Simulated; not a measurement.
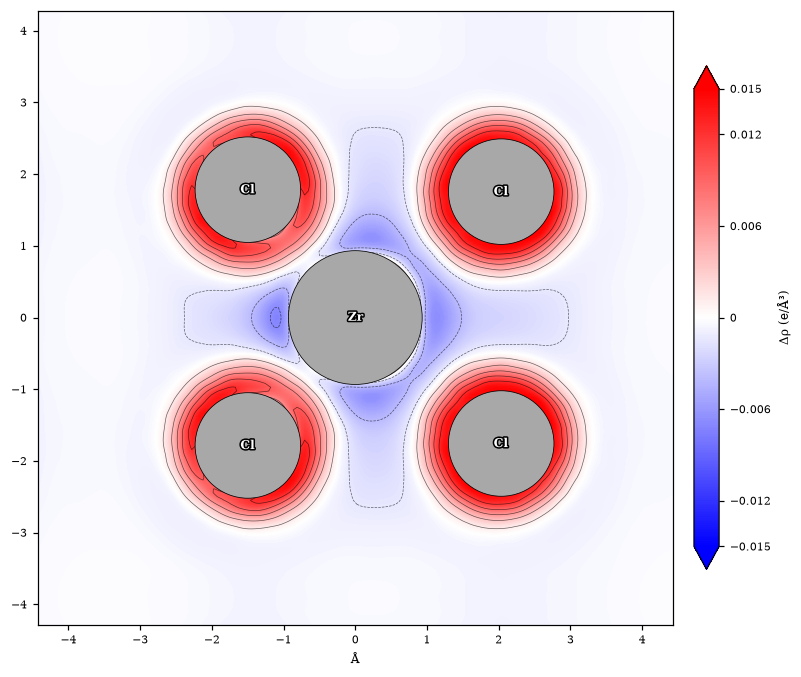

ZrCl4. Difference of the valence pseudo-densities of two functionals at the same geometry, on the (101̄) plane of the calculation cell: one of LDA and PBE less the other.

Space group P2/c; a structure taken from a database or generated by program, which may or may not match a known phase.

Both computed with an electronic-structure code (plane waves, PAW), on the same k-point mesh. Grey discs cover the atomic cores.

```xyz
10
Lattice="6.9372 0.0000 0.1806 0.0000 8.1585 0.0000 -2.0874 0.0000 6.0079" Properties=species:S:1:pos:R:3 pbc="T T T"
Zr   -0.5218    1.2378    1.5020
Zr   -1.5655    6.9207    4.5060
Cl   -0.6405    0.7970    6.0123
Cl    4.4466    0.7970    3.1802
Cl    5.4903    7.3615    0.1762
Cl    0.4032    7.3615    3.0084
Cl    5.2280    2.7361    0.3471
Cl    0.6655    2.7361    2.8375
Cl   -0.3782    5.4224    5.8415
Cl    4.1843    5.4224    3.3510
```

Which was subtracted from which, and what does the map show?

Answer. It is PBE less LDA. Against LDA, PBE gives less density around Zr (−0.005 e/Å³ on average at 1.2 Å from the nucleus) and more density around Cl (+0.012 e/Å³ on average at 0.9 Å from the nucleus).

Wall-clock times with 10 atoms in the input: LDA single point, 8 min; PBE cell relaxation, 9.2 min. They ran on one thread of AMD EPYC (Zen 3). This isn't a like-for-like benchmark. The hosts were shared, so the times are rough. The program was a development build.
